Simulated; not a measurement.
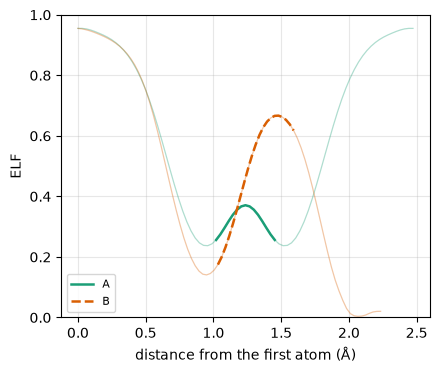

Figure. Cr2B. ELF along straight lines between neighbouring atoms. Thin, pale parts lie inside the atomic spheres.

Space group I4/mcm; computed pressure about −15 GPa in this cell; computed without spin polarisation.

Theory: DFT, PAW plane waves, PBE.

In a PAW calculation such maps are meaningful between the atoms, not at the nuclei.

```xyz
12
Lattice="5.2352 0.0000 0.0000 0.0000 5.2352 0.0000 0.0000 0.0000 4.3578" Properties=species:S:1:pos:R:3 pbc="T T T"
Cr    0.8743    3.4919    0.0000
Cr    3.4919    0.8743    2.1789
Cr    1.7433    0.8743    0.0000
Cr    4.3609    3.4919    2.1789
Cr    4.3609    1.7433    0.0000
Cr    1.7433    4.3609    2.1789
Cr    0.8743    1.7433    2.1789
Cr    3.4919    4.3609    0.0000
B     0.0000    0.0000    1.0895
B     2.6176    2.6176    3.2684
B     0.0000    0.0000    3.2684
B     2.6176    2.6176    1.0895
```

Question: Which curve belongs to which contact (Cr–B and Cr–Cr)? The first atom named is at distance zero.

Answer: Curve A: Cr–Cr (2.47 Å): the ELF is about 0.35 at the midpoint. Curve B: Cr–B (2.23 Å): the ELF peaks at about 0.65 in the valence shell of B, 0.8 Å from its nucleus, and is about 0.25 at the midpoint.

Timing: the run behind this (6 atoms in its input) took 64 s on one thread (processor not recorded). The program was a development build.
